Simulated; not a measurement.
System: BN, space group F-43m (No. 216), 2 atoms in the cell.

```xyz
2
Lattice="0.0000 1.8123 1.8123 1.8123 0.0000 1.8123 1.8123 1.8123 0.0000" Properties=species:S:1:pos:R:3 pbc="T T T"
B     0.0000    0.0000    0.0000
N     2.7185    2.7185    2.7185
```

Level of theory: DFT PBE, scalar-relativistic, plane waves, PAW, no spin polarisation, 12×12×12 k mesh, 420 eV cutoff, Gaussian smearing of 0.02 eV.

What does rigid-band transport give for the Seebeck coefficient?

At 300 K and 10¹⁹ cm⁻³ the Seebeck coefficient is 400 μV/K for holes and −286 μV/K for electrons; the larger size for holes shows the larger density-of-states mass of the valence band. At 300 K it goes from 597 to 64 μV/K for holes and from −481 to −28 μV/K for electrons between 10¹⁸ cm⁻³ and 10²¹ cm⁻³, so its size falls as carriers are added. At 10¹⁹ cm⁻³ the hole value goes from 400 to 539 μV/K on heating to 900 K. The largest power factor over τ is for p type at 10²¹ cm⁻³ and 900 K, about 9.4 × 10¹¹ W m⁻¹ K⁻² s⁻¹.

The bands are interpolated from a finite k mesh, so the values are approximate.

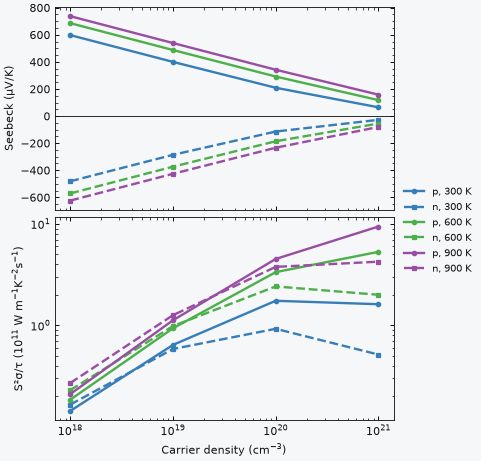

Seebeck coefficient and power factor over the relaxation time against doping (rigid bands, constant relaxation time).

Cost: the run behind this (2 atoms in its input, 2 SCF iterations) needed 1.8 min on one thread of Intel Xeon Platinum 8259CL (Skylake/Cascade Lake), with a peak memory of 0.7 GiB. Command: `dft run input.yaml --threads 1 --pin off --max-ram 3072MiB --backend cpu --events-out ev --progress --plain --runs-dir out`. The host was shared with other jobs. The program was a development build.
